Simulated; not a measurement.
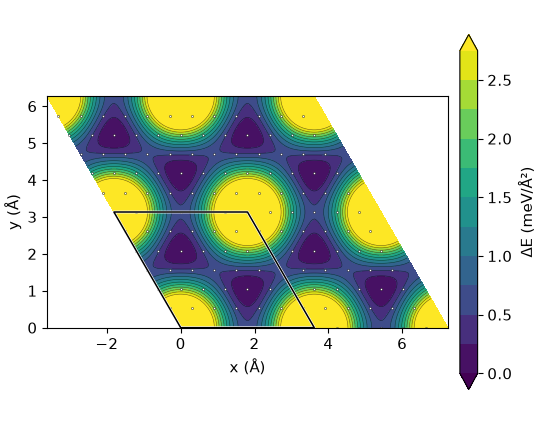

Energy landscape of a bilayer of two HfS₂ sheets (1T type), the upper one turned by 180 degrees about the normal (6 atoms in the cell). The upper layer of a bilayer is slid over the lower one; relaxed at each slide: nothing; the origin of the map has S4 above S3; the distance between the facing planes is held at 3.24 Å. Places are given modulo a cell vector. The map is drawn in real space over the plane of the slide. The scan uses a 6 × 6 grid; 7 points were computed and 29 follow by symmetry. All energies are given in meV/Å² relative to the lowest grid point. At a held distance the lowest stacking need not be the one that binds best once the distance relaxes. All numbers below come from DFT PBE+D3(BJ), scalar-relativistic, plane waves, PAW. Settings: cutoff 420 eV, k-mesh 9×9×1, gaussian smearing 0.05 eV, no spin polarisation.

The picture shows filled contours, dots at the grid points, the outline of one cell of the 2 × 2 shown, one colour for all values above the top of the scale. Between grid points the surface is interpolated. 

Describe this landscape.

Answer. The lowest grid point is at (2/6, 4/6) of the cell vectors; the map holds 2 wells of about this depth. The highest grid point, (0/6, 0/6) of the cell vectors, lies 5.05 meV/Å² above the lowest. On the interpolated surface the easiest way out of the lowest well to a well of about the same depth near (4/6, 2/6) of the cell vectors passes a barrier of about 0.54 meV/Å². Facing atoms of the upper layer at the lowest point: S above S of a deeper plane, the Hf behind them above S; at the highest: S above S, the Hf behind them above Hf.

Each point was launched as `dft run input.yaml --threads 1 --pin off --max-ram 3072MiB --backend cpu --events-out ev --progress --plain --runs-dir out`. The whole map (7 points run) took 5.1 min on 1 thread of Arm Neoverse V1 (shared host).

PAW datasets: the set soft_1.
